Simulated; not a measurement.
The coordinates of a crystal:

```
CELL_PARAMETERS angstrom
3.05300 0.00000 0.00000
0.00000 3.05300 0.00000
0.00000 0.00000 3.38900
ATOMIC_POSITIONS crystal
Ta 0.50000 0.50000 0.50000
Ru 0.00000 0.00000 0.00000
```

> What crystal do these data define?

The stoichiometry is TaRu. The symmetry is that of P4/mmm (No. 123), on a primitive tetragonal lattice. Atoms per cell: 2 (1 Ta, 1 Ru). Each Ta atom is coordinated by eight Ru and four Ta (2.74 Å to Ru, 3.05 Å to Ta). Ru is surrounded by eight Ta and four Ru (2.74 Å to Ta, 3.05 Å to Ru). Some metal-metal contacts may not be counted. The bonds build a three-dimensional framework.

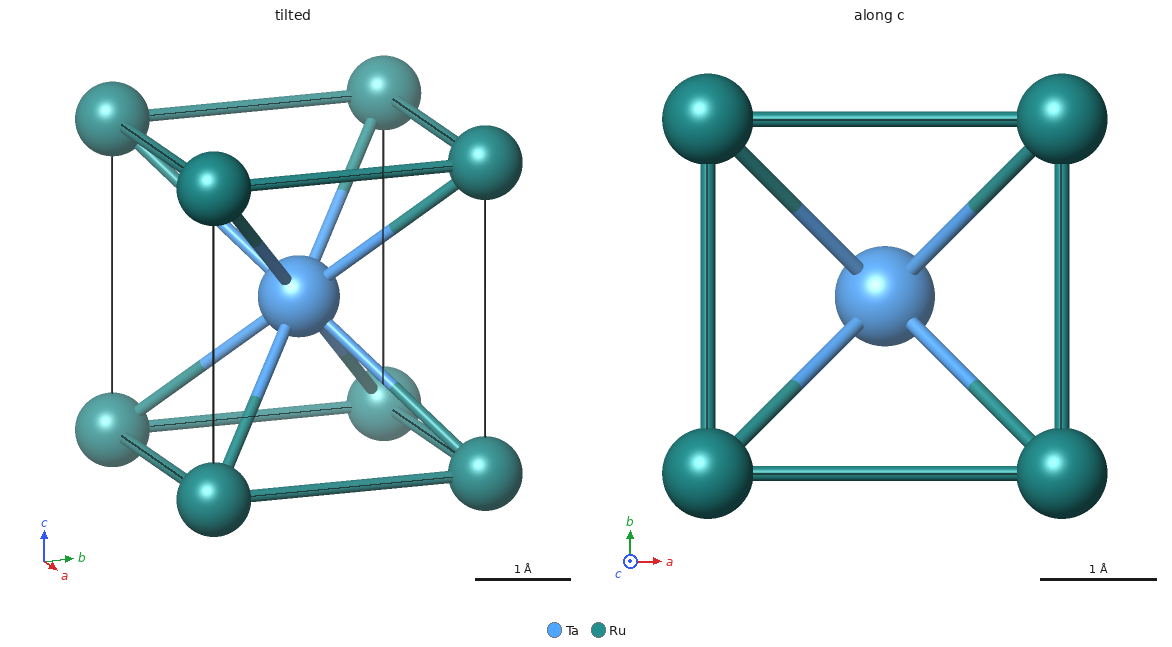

View slightly off an axis and along the c axis, drawn as a ball-and-stick model. The conventional unit cell is outlined; an atom on or near a face, edge or corner is repeated at each equivalent position.

The initial geometry was a structure as deposited in the Crystallography Open Database. Earlier steps of the study may have refined or changed the cell and positions. An electronic-structure calculation with the program was run on it.

Run time: the PBE single point behind this (2 atoms in its input) took 12 s of wall time on one thread (processor not recorded). Command: `dft run input.yaml --threads 1 --pin off --max-ram 1228MiB --backend cpu --events-out ev --progress --plain --runs-dir out`. The program was a development build.
